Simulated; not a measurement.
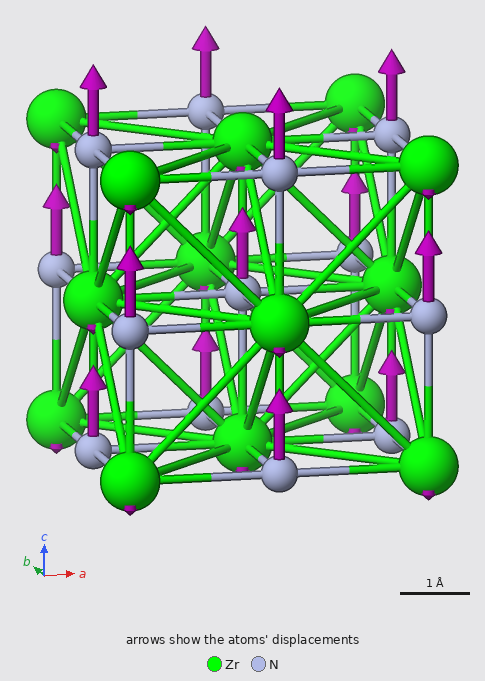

One vibrational mode of solid ZrN relaxed at 16 GPa at the zone centre. The purple arrows give the relative displacements of the atoms. A ball-and-stick model of the conventional cell (4 times the calculation's cell), seen slightly off an axis. Lengths and directions refer to the drawn axes.

Computed with an electronic-structure code, DFT PBEsol, scalar-relativistic, plane waves, PAW.

The input:
```yaml
crystal:
  lattice:
    - [0.0, 2.2365387837, 2.2365387837]
    - [2.2365387837, 0.0, 2.2365387837]
    - [2.2365387837, 2.2365387837, 0.0]
  atoms:
    - { symbol: Zr, position: [0.0, 0.0, 0.0] }
    - { symbol: "N", position: [0.5, 0.5, 0.5] }
basis:
  ecutwfc: 420
kpoints:
  mp_grid: { grid: [16, 16, 16] }
hamiltonian:
  xc: pbesol
scf:
  occupations: { method: fermi_dirac, width: 0.15 }
output:
  eigenvalues: true
phonons:
  method: dfpt
  eigenvectors: true
```

Run as
```bash
dft run input.yaml --threads 1 --pin off --max-ram 3072MiB --backend cpu --events-out ev --progress --plain --runs-dir out
```

The frequencies depend somewhat on the k-mesh and the smearing.

> Describe the mode and give its frequency.

This is the T₁u mode (triply degenerate; one member of the set is drawn) at 16.5 THz, the only optical level, infrared-active by symmetry. The N sublattice moves against the Zr sublattice, along c; it stretches short N–Zr bonds (2.24 Å); the kinetic energy is shared as N 87 %, Zr 13 %. In this calculation the crystal has no gap, so free carriers would screen its infrared response.

The PBEsol phonon run behind this took 19 s of wall time on one thread of Intel Xeon Platinum 8488C (Sapphire Rapids), with a peak memory of 0.7 GiB. The host was shared, so the time is rough. The program was a development build.
